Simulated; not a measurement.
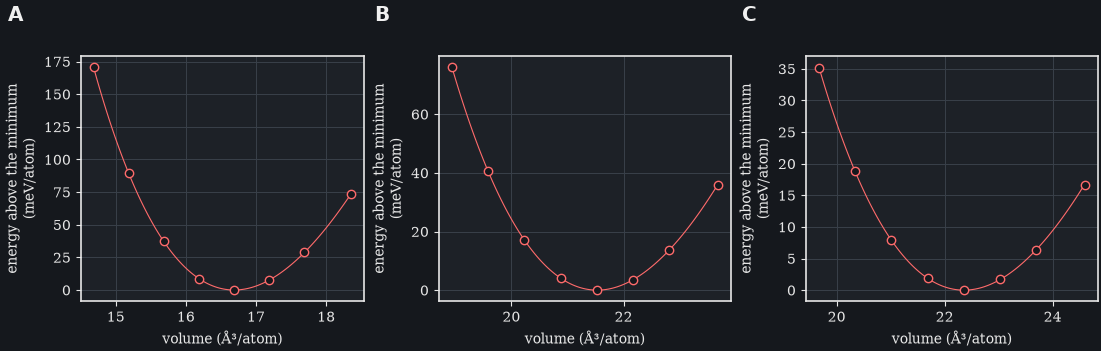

Each panel shows the energy above the minimum against volume for one of these solids: CaAl₂Ge₂, P-3m1 (No. 164); SiS₂, I-42d (No. 122); YSi₂Os₂, I4/mmm (No. 139).

Method: third-order Birch-Murnaghan fit to density functional energies at scaled volumes of the given relaxed cell, shape and atoms relaxed at each volume (as far as symmetry leaves them free); energies count from the fitted minimum; plane waves with PAW datasets, Γ-centred k mesh. Level: r2SCAN, no spin polarisation.

Question: Which panel belongs to which solid?

Answer: A is YSi₂Os₂ (energy above the minimum from −0.1 meV/atom to 170.6 meV/atom, V0 16.69 Å³/atom, B0 173 GPa); B is CaAl₂Ge₂ (energy above the minimum from 0.0 meV/atom to 76.0 meV/atom, V0 21.53 Å³/atom, B0 63.1 GPa); C is SiS₂ (energy above the minimum from 0.0 meV/atom to 35.2 meV/atom, V0 22.36 Å³/atom, B0 28.2 GPa).

Timing: 24 of the runs behind this (inputs of 5 to 6 atoms) took 37 s to 4 min of wall time each (median 3.1 min), on 1 to 2 threads of Arm Neoverse V1 or virtual AMD Turin (Zen 5). The hosts were shared with other jobs. The program was a development build.
